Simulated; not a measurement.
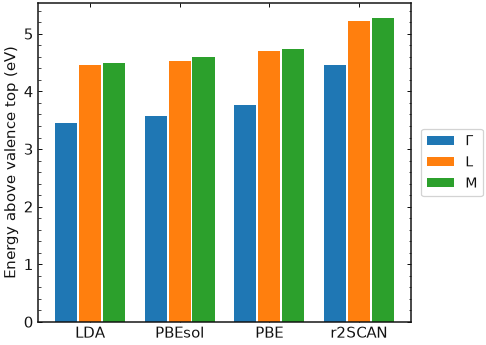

Lowest conduction level at each named k point, counted from the valence-band top at Γ, by several methods on one cell of wurtzite MgS, space group P6_3mc (No. 186), 4 atoms in the cell, volume scaled by a factor 0.94; a = 3.952 Å, c = 6.301 Å (hexagonal axes). All runs are without spin-orbit coupling and carry no moments. The cell is at 5 GPa in PBE.

Q: Does r2SCAN shift these levels rigidly from PBE?

A: The shifts are +0.69 eV at Γ, +0.52 eV at L and +0.53 eV at M, and at points that aren't plotted +0.68 eV (A): over the named points that both runs hold, a spread of 0.17 eV on a mean of 0.60 eV, so one shift describes them only roughly.

Q: How do the methods rank at Γ?

A: From low to high: LDA 3.46, PBEsol 3.57, PBE 3.76, r2SCAN 4.45 eV.

Q: Do the methods agree on which of these conduction levels is lowest?

A: Yes: all put it at Γ.

```
method  program  Γ (eV)  L (eV)  M (eV)
   LDA  unnamed    3.46    4.45    4.50
PBEsol  unnamed    3.57    4.53    4.59
   PBE  unnamed    3.76    4.70    4.74
r2SCAN  unnamed    4.45    5.22    5.27
```

Settings. LDA: built-in PAW, 8×8×4 k mesh, 420 eV cutoff, Fermi-Dirac smearing of 0.05 eV. PBEsol: built-in PAW, 8×8×4 k mesh, 420 eV cutoff, Fermi-Dirac smearing of 0.05 eV. PBE: built-in PAW, 8×8×4 k mesh, 420 eV cutoff, Fermi-Dirac smearing of 0.05 eV. r2SCAN: built-in PAW, 8×8×4 k mesh, 500 eV cutoff, Fermi-Dirac smearing of 0.05 eV.

Runs that lie over 0.07 eV from the median of the programs for their method weren't drawn. LDA, GGA and most meta-GGA functionals understate gaps. The usual form of MgS is rocksalt. LDA, PBEsol and r2SCAN: the PAW data sets were made with another functional.

Wall-clock times with 4 atoms in the input: PBE single point, 2.2 s on 2 threads; LDA single point, 2.8 s on 2 threads; PBEsol single point, 2.9 s on one thread; r2SCAN single point, 4.6 s on 2 threads. They ran on various AMD EPYC, Arm Neoverse and Intel Xeon processors. Launch command of the longest: `dft run input.yaml --threads 2 --pin off --max-ram 5632MiB --backend cpu --events-out ev --progress --plain --runs-dir out`. This isn't a like-for-like benchmark. The hosts were shared with other jobs. The program was a development build.
